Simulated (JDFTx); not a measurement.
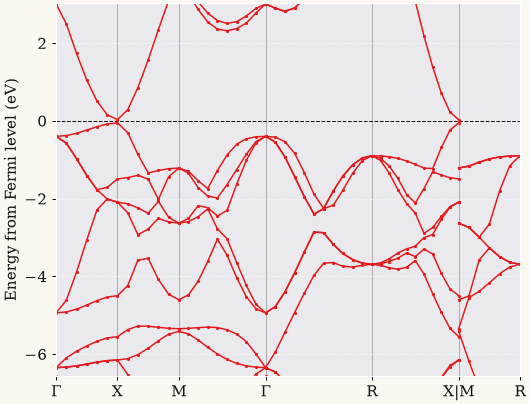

Write a caption that states what the plot shows.

Band structure of SrB6, space group Pm-3m, 7 atoms in the cell (cubic a = 4.190 Å). Level of theory: PBEsol, PseudoDojo-SR-PBEsol-0.4.1-standard with smoothed tails, no spin polarisation, no spin-orbit coupling, 6×6×6 k mesh, 1034 eV cutoff, Fermi-Dirac smearing of 0.05 eV; code JDFTx. Energies are counted from the Fermi level.

The bands leave a gap. The gap along this path is 0.08 eV and direct: both edges lie at X. It is not wide against the smearing used. The top valence level at X is a single band, not degenerate (spin aside).

The top bands aren't converged at some points of the path. LDA, GGA and most meta-GGA functionals understate gaps.

Cost: the PBEsol band structure behind this (7 atoms in its input) needed 2.1 min of wall time on one thread of Arm Neoverse V1. Command: `jdftx -c 1 -i bands.in -o bands.out`. The host was shared with other jobs, which can slow a run.
